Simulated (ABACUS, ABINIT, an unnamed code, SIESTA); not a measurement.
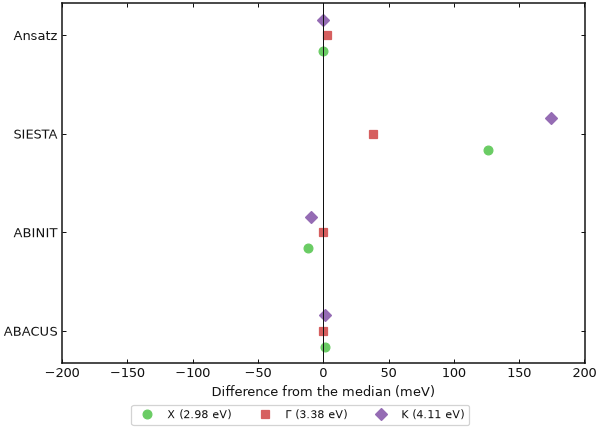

Lowest conduction level at each named k point, counted from the valence-band top at Γ, for antifluorite-type Li$_{2}$Se, space group Fm-3m (No. 225), 3 atoms in the primitive cell; cubic a = 6.005 Å. Four programs ran PBE (no spin polarisation, no spin-orbit coupling) on the same cell and 8×8×8 k mesh. The plot shows each result less the median of the plane-wave runs, which the legend gives.

What spread should one expect between these programs?

Answer. The plane-wave programs (unnamed code, ABACUS and ABINIT) agree within 14 meV at these points; their potentials differ as well, also in the shells treated as valence. SIESTA departs by up to +174 meV (at K).

```csv
program,kind,valence electrons,X (eV),Γ (eV),K (eV)
ABACUS,plane waves,22,2.982,3.378,4.110
ABINIT,plane waves,12,2.969,3.378,4.100
SIESTA,local basis,22,3.107,3.416,4.283
unnamed code,plane waves,22,2.981,3.381,4.109
```

Settings. PseudoDojo NC SR 0.4.1 PBE standard, 1184 eV cutoff, Fermi-Dirac smearing of 0.05 eV (ABACUS). JTH PAW PBE v2.0, 408 eV cutoff, Fermi-Dirac smearing of 0.05 eV (ABINIT 10.8.3 (patched build)). PseudoDojo 0.4 standard (PBE files), Fermi-Dirac smearing of 0.05 eV (SIESTA). Unnamed-code PAW, 420 eV cutoff, Fermi-Dirac smearing of 0.05 eV (unnamed code).

Spin-orbit coupling is left out, which matters for Se. LDA, GGA and most meta-GGA functionals understate gaps. SIESTA: the basis of atomic orbitals isn't converged, which shifts gaps and empty levels.

Wall-clock with 3 atoms in the input: PBE single point in the unnamed code, 0.83 s on 2 threads, on Arm Neoverse V1 or Intel Xeon Platinum 8488C (Sapphire Rapids). The hosts were shared with other jobs. The unnamed code was a development build.
